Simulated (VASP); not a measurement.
# Ta (slab): what the fields show

```xyz
6
Lattice="2.9840 0.0000 0.0000 0.0000 2.9840 0.0000 0.0000 0.0000 25.5500" Properties=species:S:1:pos:R:3 pbc="T T T"
Ta    1.4920    1.4920    7.4999
Ta    0.0000    0.0000    9.6101
Ta    1.4920    1.4920   11.7200
Ta    0.0000    0.0000   13.8300
Ta    1.4920    1.4920   15.9399
Ta    0.0000    0.0000   18.0501
```

Not relaxed (largest force 1.0 eV/Å).

Theory: Kohn-Sham DFT of a periodic cell, PBE, VASP PAW PBE potentials, recommended in VASP.

Core electrons are frozen (PAW), and the valence fields are smoothed inside the atomic spheres.

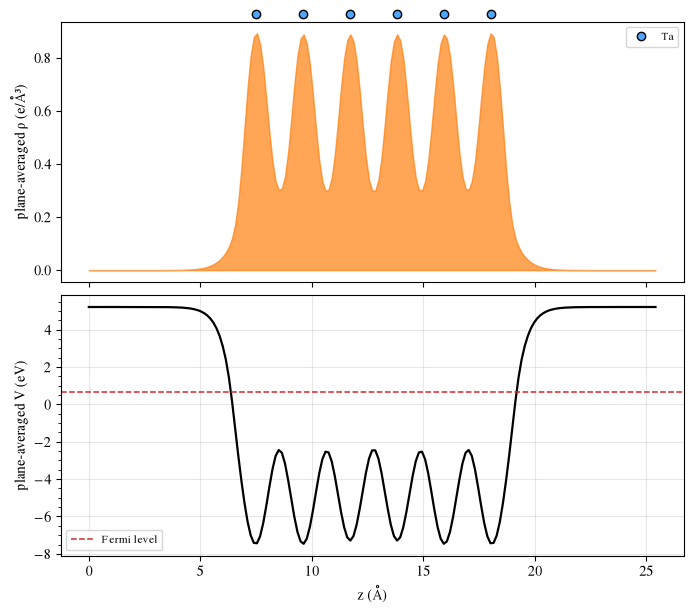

Figure 1. Plane average of the electrostatic potential (local pseudopotential plus Hartree) felt by an electron and of the valence pseudo-density across the slab. Circles mark the heights of the atoms.

### How far above the Fermi level of the calculation is the vacuum level?

4.5 eV.

### How thick is the slab, and how wide the vacuum?

The outermost nuclei are 10.6 Å apart, in 6 atomic planes; the rest of the cell's height, 15.0 Å, is vacuum.

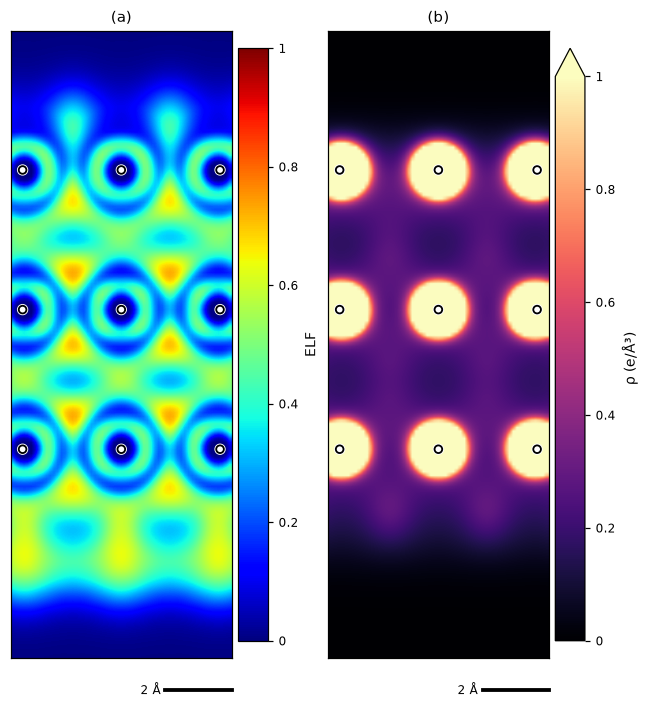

Figure 2. (a) ELF; (b) valence charge density (pseudo) on the (010) plane of the calculation cell, a cut from vacuum to vacuum. Circles mark the nuclei in the plane (Ta).

### Interpret the plot.

- Atoms in the plane: Ta.
- Ta–Ta (2.98 Å): ρ at the midpoint is about 0.27 e/Å³; the ELF is about 0.35 at the midpoint.
- The density dies away to nearly zero in the vacuum.

Time and hardware: the VASP run behind this took 4.6 min of wall time on one MPI rank of Intel Xeon Platinum 8488C (Sapphire Rapids). Launch command: `mpirun -np 1 vasp_std > vasp.out`. The host was shared with other jobs, which can slow a run.
